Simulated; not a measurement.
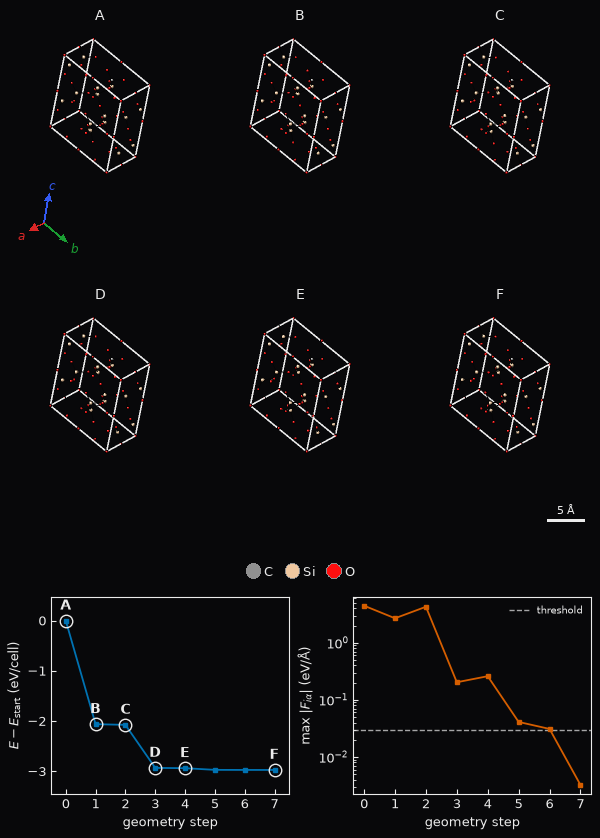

Frames of a relaxation of a defect cell of composition Si15CO32, marked on the history of the run. The picture is a ball-and-stick view of the cell of the calculation (origin shifted), seen slightly off an axis.

All numbers below come from DFT PBE, scalar-relativistic, plane waves, PAW. (plane-wave cutoff 420 eV; k-point mesh 2 × 2 × 2; occupations gaussian; smearing width 0.02 eV; no spin polarisation; atoms relaxed in a fixed cell; force threshold 0.03 eV/Å; at most 40 steps)

Question: What happens along the run?

Answer: The largest moves, 0.25 Å, are those of O atoms. By element the largest moves are O 0.25 Å, Si 0.15 Å. C stays in place. The cell doesn't change. Near-neighbour distances that change, for instance: C–O 1.626 → 1.408 Å, O–Si 1.626 → 1.661 Å, O–Si 1.626 → 1.622 Å. Bond angles that change, for instance: Si–O–Si 146.8° → 154.7°, Si–O–Si 146.8° → 153.4°, O–Si–O 108.7° → 113.5°. After 7 geometry steps the energy has fallen by 2.973 eV per cell of the calculation. Largest force component: 4.5 eV/Å at the start, 0.0032 eV/Å at the end. Cost: 87 s on 8 threads of Intel(R) Xeon(R) Processor @ 2.50GHz (Skylake/Cascade Lake) (shared host), peak memory 2.7 GiB. From step 0 to 1: O atoms move most (0.11 Å), energy −2.062 eV per cell of the calculation. From step 1 to 2: O atoms move most (0.19 Å), energy −13.9 meV per cell of the calculation. From step 2 to 3: O atoms move most (0.09 Å), energy −0.857 eV per cell of the calculation. From step 3 to 4: O atoms move most (0.16 Å), energy −5.5 meV per cell of the calculation. From step 4 to 7: Si atoms move most (0.08 Å), energy −35.2 meV per cell of the calculation.
